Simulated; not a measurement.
System: Ta on Zr in ZrSiO₄.

Starting cell:
```xyz
12
Lattice="-3.3081 3.3081 2.9885 3.3081 -3.3081 2.9885 3.3081 3.3081 -2.9885" Properties=species:S:1:pos:R:3 pbc="T T T"
Zr    0.0000    0.0000    0.0000
Zr    0.0000    3.3081    1.4943
Si    0.0000    0.0000    2.9885
Si    3.3081    0.0000    1.4943
O     3.3081    2.0881   -1.0818
O     4.5278    0.0003    0.4121
O     2.0881    0.0000    0.4124
O     0.0003    1.2197    1.9064
O     2.0884    3.3078    1.0821
O     3.3081    1.2200    2.5761
O     3.3078   -1.2197    2.5764
O     1.2200    0.0000    4.0703
```

Computed with an electronic-structure code: plane-wave DFT with PAW datasets, no spin-orbit coupling: charge states of a defect in a supercell, each relaxed, energies with the Fermi level at the host's valence band top, point-charge and alignment terms added, levels over that top; states with a carrier in a band of the host get no energy and no level, and a charge is named only where none of them lies lower; host gap over the whole zone. Level: PBEsol.

host atoms in supercell 36; wave cutoff 420 eV; k mesh 2×2×2; k shift (0, 0, 0) (mesh steps); xc grid 2; gaussian smearing 0.02 eV; start displacement 0 Å; electrons started on no chosen atoms; host gap 4.696 eV.

Describe the result: the formation energy of each charge state against the Fermi level.

The stable charge changes at 3.65 eV (+1/0) above the valence band top. The lowest state is +1 at the valence band top, +1 at mid-gap and 0 at the conduction band bottom, 4.70 eV higher. With the Fermi level at mid-gap the formation energy is 2.5 eV against the elements' standard states.

```
charge  formation energy with the Fermi level at the valence band top (eV)
    +1                                                                0.16
     0                                                                3.80
```

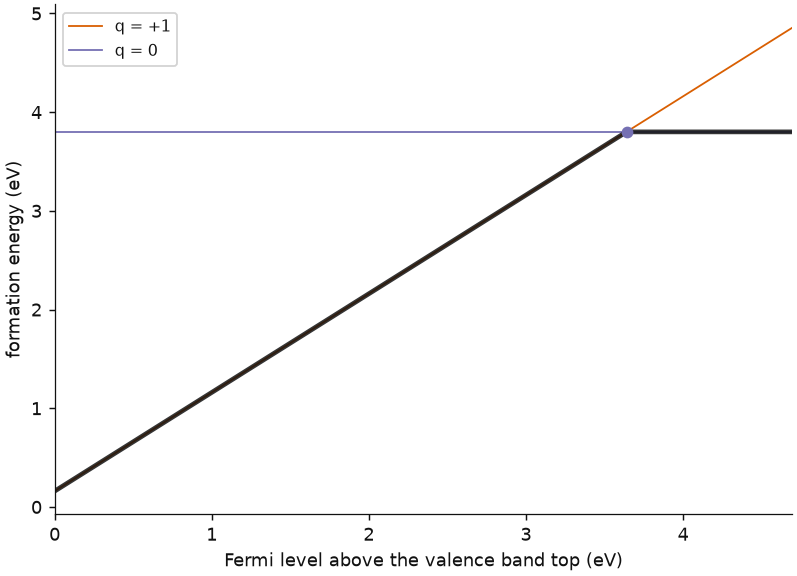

The thick line follows the lowest charge state; the axis spans the host's computed gap.

Caveats: no random start, atoms held to the supercell's symmetry; small supercell.

Wall-clock times with 36 atoms in the input: PBEsol single point, 3.8 s; PBEsol relaxation (2 runs), 26 to 64 s each. They ran on 8 threads of Arm Neoverse N1. Launch command: `dft run input.yaml --threads 8 --pin off --max-ram 16384MiB --backend cpu --events-out ev --progress --plain --runs-dir out`. The times give a sense of scale, and aren't a controlled comparison. The machines were shared, so the times are rough. The program was a development build.
